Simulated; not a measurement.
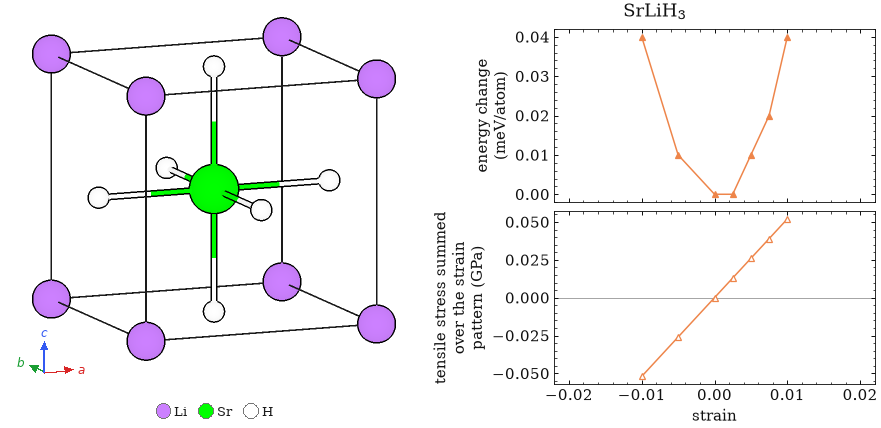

Plotted: energy change and tensile stress summed over the strain pattern against strain for SrLiH₃, space group Pm-3m (No. 221). The cell is drawn beside the plot.

The given structure:
```xyz
5
Lattice="4.6308 0.0000 0.0000 0.0000 4.6308 0.0000 0.0000 0.0000 4.6308" Properties=species:S:1:pos:R:3 pbc="T T T"
Li    0.0000    0.0000    0.0000
Sr    2.3154    2.3154    2.3154
H     0.0000    2.3154    2.3154
H     2.3154    0.0000    2.3154
H     2.3154    2.3154    0.0000
```

Calculation: homogeneous strain of a crystal along one Voigt pattern with engineering shear, fractional coordinates fixed, by plane-wave density functional theory with PAW datasets, free energies less that of the undisturbed cell; scalar-relativistic. Level: PBE, no spin polarisation.

```
       setting                                                          value
   wave cutoff                                                         420 eV
        k mesh                                                          6×6×6
   occupations                                                       Gaussian
smearing width                                                        0.05 eV
       k shift                                         (0, 0, 0) (mesh steps)
         start                                                       as given
strain pattern  (0, 0, 0, 0, 1, 0) (xx yy zz yz xz xy with engineering shear)
```

The points at strain −0.015, −0.005, 0.01 and 0.02 follow from computed ones by symmetry.

The points at strain −0.0200, −0.0150, 0.0125, 0.0150, 0.0175 and 0.0200 are left out of the plot. What values does the calculation give there?

| strain | energy change (meV/atom) | tensile stress summed over the strain pattern (GPa) |
| --- | --- | --- |
| −0.0200 | 0.14 | −0.105 |
| −0.0150 | 0.08 | −0.079 |
| 0.0125 | 0.05 | 0.066 |
| 0.0150 | 0.08 | 0.079 |
| 0.0175 | 0.11 | 0.092 |
| 0.0200 | 0.14 | 0.105 |

Caveats: reference crystal is not relaxed.

Cost: 9 of the runs behind this (PBE single point; inputs of 5 atoms) took 1.7 to 4.2 s of wall time each (median 4 s), on one thread (processor not recorded). Launch command: `dft run input.yaml --threads 1 --pin off --max-ram 1228MiB --backend cpu --events-out ev --progress --plain --runs-dir out`. The program was a development build.
